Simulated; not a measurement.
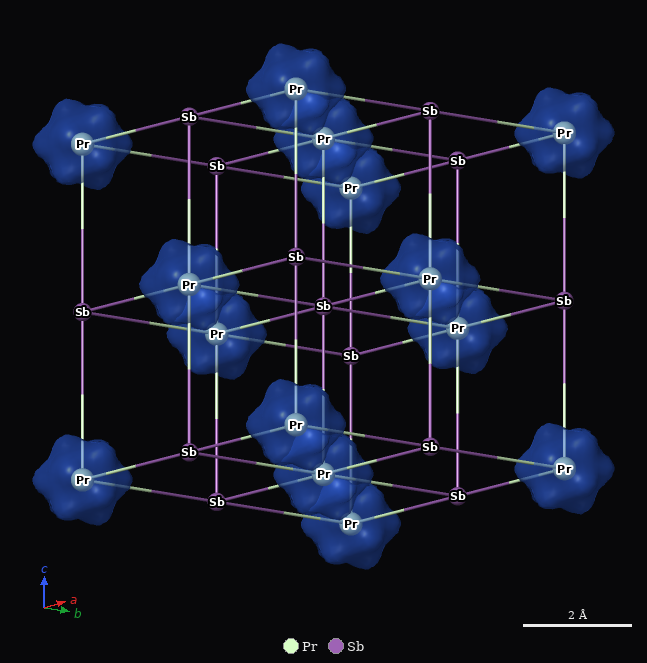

*PrSb. Isosurfaces of the magnetisation density (up minus down) at +0.2 (blue) and −0.2 e/Å³ (red), seen at an oblique angle. Sticks mark near contacts.*

Space group Fm-3m; the SCF solution may not be the lowest one; no Hubbard U on the f states and no spin–orbit coupling; the program warned that a lower state may break the symmetry and an open shell was started evenly filled; spin-polarised.

Method: Kohn-Sham DFT of a periodic cell, PBE, built-in PAW.

Question: Where is the spin, and how is it ordered?

Answer: The spin density sits on Pr: +2.0 μB (×4) in one cell of 8 atoms, with smaller moments on other sites: Sb (up to −0.09 μB): parallel moments, as they must be, since the calculation's own cell holds one magnetic site. The cell of the calculation (2 atoms) carries 2.0 μB of net spin moment. Only one sign reaches the isovalue.

Timing: the PBE single point behind this (2 atoms in its input) took 8.3 s on 2 threads of Intel Xeon 6975P-C (Granite Rapids), with a peak memory of 0.45 GiB. The host was shared with other jobs. The program was a development build.
